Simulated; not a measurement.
```
Co
1.0
     2.47056    0.00000    0.00000
    -1.23528    2.13957    0.00000
     0.00000    0.00000    8.08823
Co
4
Direct
  0.66667 0.33333 0.75000
  0.00000 0.00000 0.50000
  0.33333 0.66667 0.25000
  0.00000 0.00000 0.00000
```

Space group P6₃/mmc; a cell that goes back to a database of computed crystals (as listed there, or changed since), not necessarily the ambient phase; computed pressure about −7 GPa in this cell; the program warned that a starting moment wasn't kept.

Computed with Kohn-Sham DFT of a periodic cell, PBEsol, built-in PAW.

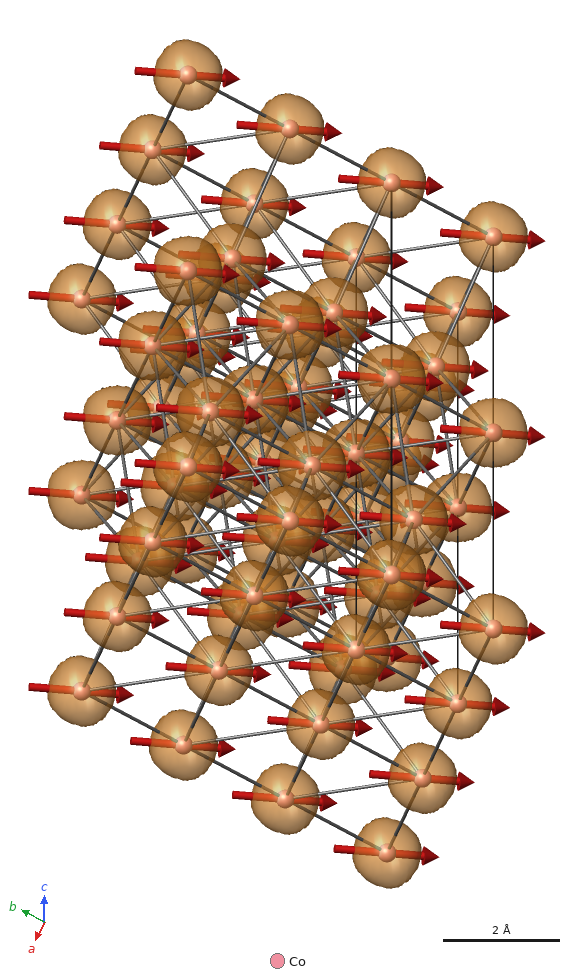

Co. Isosurface of the size of the magnetisation density at 0.4 e/Å³ (orange), with the spin moments of the magnetic sites as arrows; seen at an oblique angle.

Core electrons are frozen (PAW), and the valence fields are smoothed inside the atomic spheres.

Describe the magnetic structure.

Answer. Spin moments: Co 1.6 μB. All point the same way (ferromagnetic), along [−1 −2 0] of the cell.

Timing: the PBEsol single point behind this (4 atoms in its input) took 55 s (wall time) on 2 threads of AMD EPYC 7R43 (Zen 3), with a peak memory of 0.68 GiB. The host was shared with other jobs. The program was a development build.
